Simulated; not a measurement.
Consider Ir.

```
Ir
1.0
     0.00000   -1.89974   -1.89974
     0.00000   -1.89974    1.89974
    -3.91465    0.00000    0.00000
Ir
2
Direct
  0.50000 0.50000 0.50000
  0.00000 0.00000 0.00000
```

Space group I4/mmm; changed on purpose from its base cell (strained and moved within a subgroup); computed pressure about 10 GPa in this cell; computed without spin polarisation.

Level of theory: DFT PBE, scalar-relativistic, plane waves, PAW.

Q: What will maps of the valence pseudo-density and electron localisation function show?

A: Ir–Ir (2.69 Å): ρ is about 0.47 e/Å³ halfway; the ELF is about 0.35 at the midpoint.

Q: Does the calculation make it a metal, or give it a gap?

A: It has no gap at the Fermi level in this calculation.

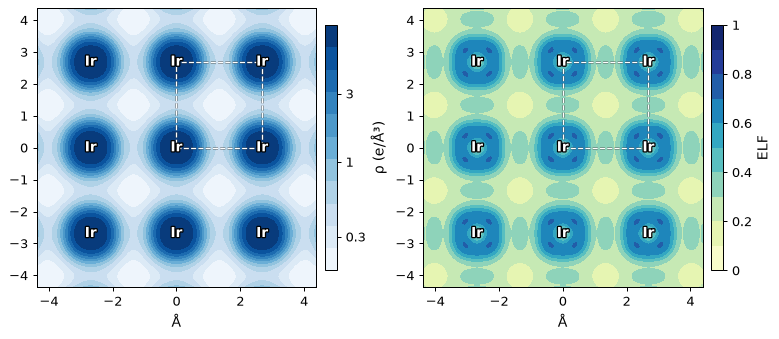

Computed valence pseudo-density and electron localisation function on the (001) plane of the conventional cell, in this order. 

In a PAW calculation such maps are meaningful between the atoms, not at the nuclei.

The PBE single point behind this took 10 s (wall time) on one thread (processor not recorded). Launch command: `dft run input.yaml --threads 1 --pin off --max-ram 1331MiB --backend cpu --events-out ev --progress --plain --runs-dir out`. The program was a development build.
